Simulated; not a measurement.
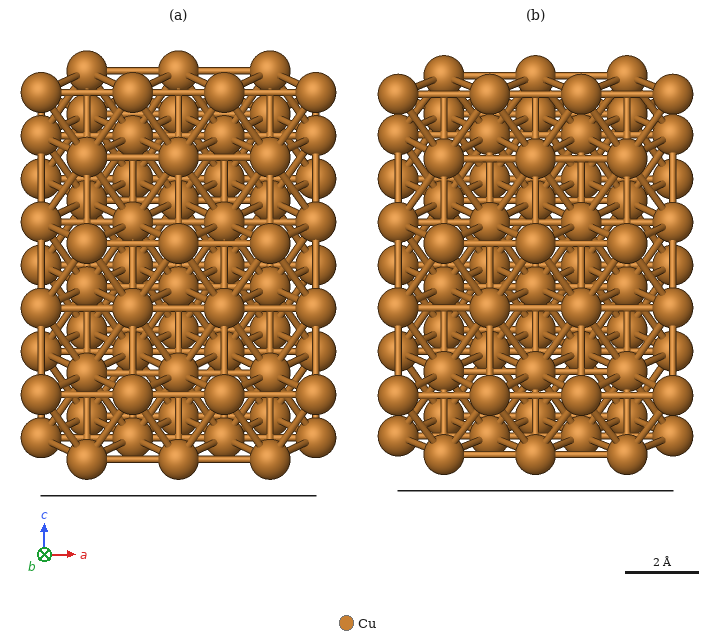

Left: a (2 2 1) slab of Cu as cut from the relaxed bulk. Right: the same structure after one change, at the same scale. A ball-and-stick model of the 3 × 1 repeat of the cell, outlined in the plane, without the vacuum, seen along the b axis.

These are results of DFT PBEsol, scalar-relativistic, plane waves, PAW, not measurements. Settings: plane-wave cutoff 420 eV; occupations gaussian; smearing width 0.1 eV; no spin polarisation. The k-mesh is chosen for each cell (14×5×56, 14×5×1).

The atoms of the slab are relaxed at the bulk's in-plane cell.

How do the computed properties respond?

Answer. The surface energy (mean of the two faces) falls from 1.88 to 1.85 J/m². The top spacing, between the Cu and Cu planes, goes from 0.59 to 0.51 Å (−13.9 %), the bottom one (Cu to Cu) from 0.59 to 0.51 Å (−13.9 %). The lattice vectors keep their values. The largest moves relative to the structure's centre, 0.14 Å, are those of Cu atoms. Near-neighbour distances before and after: Cu–Cu 2.520 → 2.419 to 2.568 Å.

Wall-clock times, where recorded: PBEsol single point (2 runs), 3.6 to 71 s each; PBEsol relaxation (19 atoms), 5.8 min. They ran on 4 threads of Intel Xeon 6975P-C (Granite Rapids). This isn't a like-for-like benchmark. The hosts were shared, and the program was a development build.
